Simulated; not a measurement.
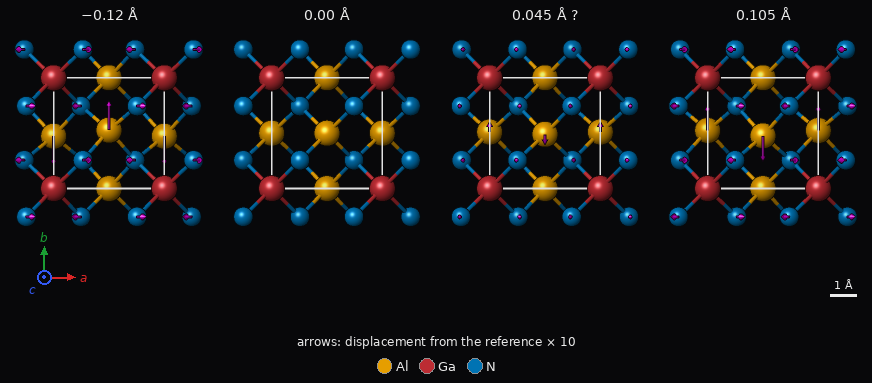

Energy scan for crystalline Al₃GaN₄ (P-43m), in which a normal mode at the zone centre (one arbitrary combination within a set of 3 degenerate modes) is frozen in with the cell fixed, the amplitude being the largest displacement of an atom. The picture is a ball-and-stick view of the cell of the calculation, seen along the c axis. Purple arrows: displacements from the reference.

Level of theory: DFT r2SCAN, scalar-relativistic, plane waves, PAW. Set-up: plane-wave cutoff 500 eV; k-point mesh 6 × 6 × 6; occupations gaussian; smearing width 0.05 eV; no spin polarisation. Energies (free energies at the smearing named) are counted from the relaxed crystal.

```tsv
largest displacement (Å)	E − E(ref) (meV/cell)
−0.120	207.8
−0.060	52.1
0.000	0.0
0.015	3.3
0.030	13.0
0.045	?
0.075	81.3
0.090	117.1
0.105	159.2
```

Estimate the missing energy from the other rows, and compare with the calculation.

Answer. A straight line between the two neighbours gives 35.8 meV/cell. A cubic through the four nearest rows (0.015, 0.030, 0.075, 0.090) gives, with Lagrange weights, (−0.3000)(3.3) + (1.0000)(13.0) + (0.5000)(81.3) + (−0.2000)(117.1) = 29.2 meV/cell. The calculation gives 29.3 meV/cell, so the cubic is 0.1 meV/cell too low and the straight line 6.5 meV/cell too high, as the curve bends upwards here.

The whole profile:

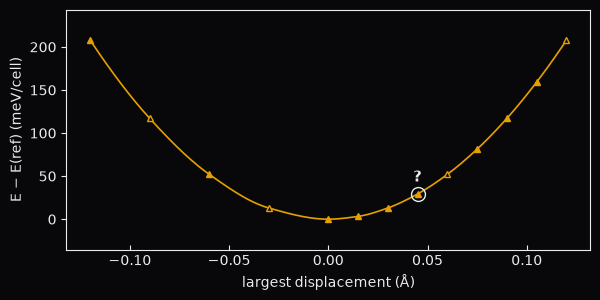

Wall-clock times, where recorded: r2SCAN single point (9 runs, 8 atoms), 11 to 30 s each; r2SCAN phonon run, 2.3 min. They ran on 2 threads of Arm Neoverse V1 or Intel Xeon Platinum 8259CL (Skylake/Cascade Lake). The times give a sense of scale, and aren't a controlled comparison. The hosts were shared, so the times are rough. The program was a development build.
